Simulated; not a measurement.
**Single-point calculation, with input and output: C$_{10}$N (part 1 of 3)**

System: C$_{10}$N (slab, 11 atoms in the cell).
Method: DFT, PBEsol, plane waves, PAW, spin-polarised.

The structure derives from an entry of the Crystallography Open Database. Figures and captions count atoms from 1; the log counts them from 0 in places.

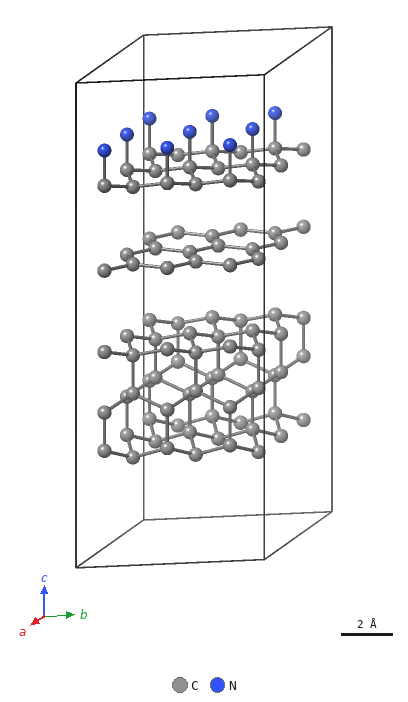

Figure 1. The input geometry (ball-and-stick view of the 3 × 3 repeat of the cell, with the vacuum cut short, seen slightly off an axis). An atom can appear more than once, as a periodic image. Near neighbours in the periodic cell (some may lie outside the picture): C has 3 C at 1.44 to 1.53 Å; C has 4 C at 1.49 to 1.56 Å; C has 3 C at 1.47 Å and 1 N at 1.44 Å; N has 1 C at 1.44 Å.

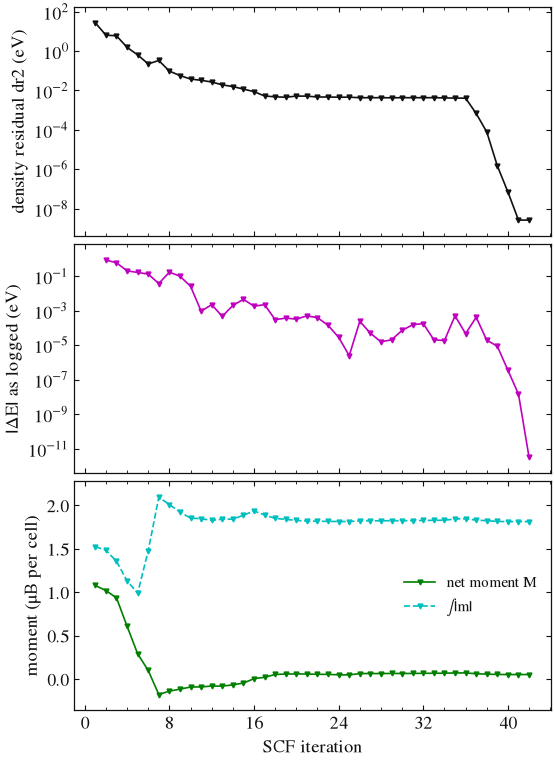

Figure 2. Convergence of the self-consistent field: density residual dr2, size of the energy change and magnetic moment against the SCF iteration. The residual lingers near 5 × 10⁻³ from about step 14 to 36 before it falls again. The net moment goes from 1.1 to 0.1 μB per cell.

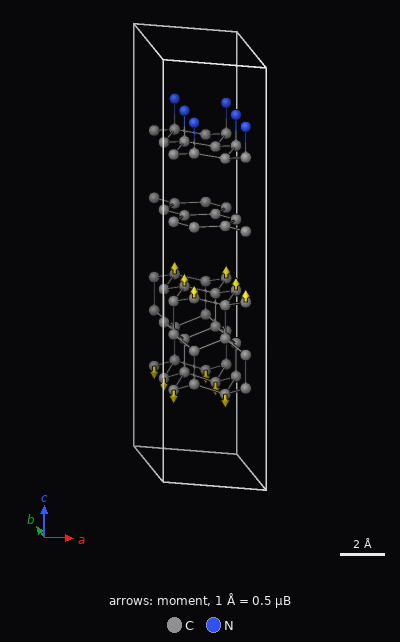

Figure 3. Magnetic moments of the sites as yellow arrows (ball-and-stick view of the 2 × 3 repeat of the cell, with the vacuum cut short, seen slightly off an axis); small moments hardly show. The run is collinear, so the axis drawn is arbitrary. Site moments: C1 (−0.34 μB); C6 (0.32 μB); C4 (0.06 μB). They are counted near the atoms and needn't add up to the moment of the cell. Atoms are counted from 1 in the order of the input.

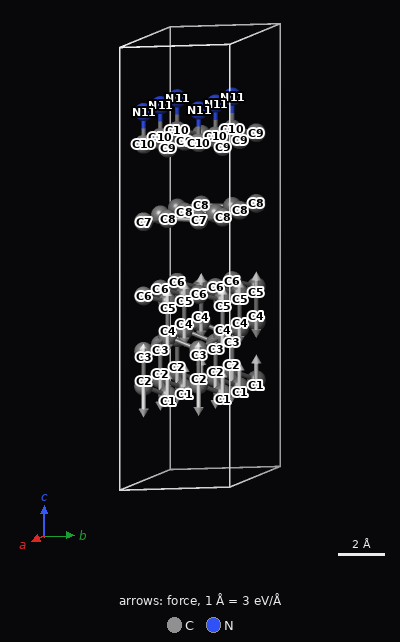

Figure 4. Forces on the atoms as white arrows (ball-and-stick view of the 3 × 2 repeat of the cell, with the vacuum cut short, seen slightly off an axis; atoms are numbered from 1 in the order of the input); the smallest are left out. The largest act on C2 (4.21 eV/Å); C1 (3.40 eV/Å); C4 (2.25 eV/Å); C5 (2.03 eV/Å). The geometry is not a stationary point of this energy.

The input and output of the run follow.

### Input file
```yaml
crystal:
  lattice:
    - [2.4988149666, 0.0, 0.0]
    - [-1.2494074833, 2.1640372404, 0.0]
    - [0.0, 0.0, 27.8442861273]
  atoms:
    - { symbol: C, position: [0.3333333333, 0.6666666667, 0.3052690941] }
    - { symbol: C, position: [0.6666666667, 0.3333333333, 0.3240382867] }
    - { symbol: C, position: [0.6666666667, 0.3333333333, 0.3799852433] }
    - { symbol: C, position: [0.3333333333, 0.6666666667, 0.398754436] }
    - { symbol: C, position: [0.3333333333, 0.6666666667, 0.4547013926] }
    - { symbol: C, position: [0.6666666667, 0.3333333333, 0.4687481944] }
    - { symbol: C, position: [0.6666666667, 0.3333333333, 0.5877154813] }
    - { symbol: C, position: [0.3333333333, 0.6666666667, 0.5879593398] }
    - { symbol: C, position: [0.3333333333, 0.6666666667, 0.7012199751] }
    - { symbol: C, position: [0.6666666667, 0.3333333333, 0.7119572372] }
    - { symbol: "N", position: [0.6666666667, 0.3333333333, 0.7635856508], spin: 3.0 }
basis:
  ecutwfc: 420
kpoints:
  mp_grid: { grid: [12, 12, 1] }
hamiltonian:
  xc: pbesol
scf:
  occupations: { method: gaussian, width: 0.05 }
  mixing: { preconditioner: kerker }
output:
  forces: true
  eigenvalues: true
magnetization:
  spin_polarized: true
efield:
  axis: 3
  dipole_correction: true
  ramp_width: 0.04
```

Launch command:
```bash
dft run input.yaml --threads 2 --pin off --max-ram 5120MiB --backend cpu --events-out ev --progress --plain --runs-dir out
```

### Output
```
Engine: dft, aarch64-unknown-linux-gnu
Pseudopotentials: kind: paw
Pseudopotential: C, paw, valence charge 4, recommended cutoff 420 eV (normal), C.paw
Pseudopotential: N, paw, valence charge 5, recommended cutoff 420 eV (normal), N.paw
Functional definition: PBEsol
  exchange = pbesol_x
  correlation = pbesol_c
Crystal: 11 atoms, lattice volume = 150.569 Å³
Basis set: ecut = 420 eV, 2883 PW (Γ), exchange–correlation on 36×36×384 points (8 copies of the dense FFT grid, shifted against one another)
Bands: 35, of which v1, the nominal top of the filled ones, is band 23 counted from 1 (22 counted from 0)
Symmetry: 6 space group operations
k-points: 19 of 144 (time reversal used)
Non-local potential: C, projectors of the file, l = 0: 2, l = 1: 2, l = 2: 1
Non-local potential: N, projectors of the file, l = 0: 2, l = 1: 2, l = 2: 1
PAW form: soft (Blöchl's): semilocal exchange-correlation on the pseudo side does not see the compensation charge
PAW frozen core: C, regenerated for the run's functional, and the local potential with it (the file was generated under x = pbe(κ = 0.804, μ = 0.2195149727645171), c = pbe(β = 0.06672455060314922))
PAW frozen core: N, regenerated for the run's functional, and the local potential with it (the file was generated under x = pbe(κ = 0.804, μ = 0.2195149727645171), c = pbe(β = 0.06672455060314922))
PAW one-centre angular grid: C, 110 points (default); XC on 64 Gauss nodes
PAW one-centre angular grid: N, 110 points (default); XC on 64 Gauss nodes
Starting moments: Σ|m| = 3 μB on 1 of 11 sites
Initial wavefunctions: pseudopotential atomic-orbital guess
Functional: x = pbesol(κ = 0.804, μ = 0.12345679012345678), c = pbesol(β = 0.046)
spin=Collinear: Kerker preconditioning applied to the charge; magnetization (m = ρ↑ − ρ↓) channel mixes plain (no charge-response kernel on spin).
```

Run time: the run behind this (11 atoms in its input) needed 68 s of wall time on 2 threads of Arm Neoverse V2, with a peak memory of 0.66 GiB. The host was shared with other jobs. The program was a development build.
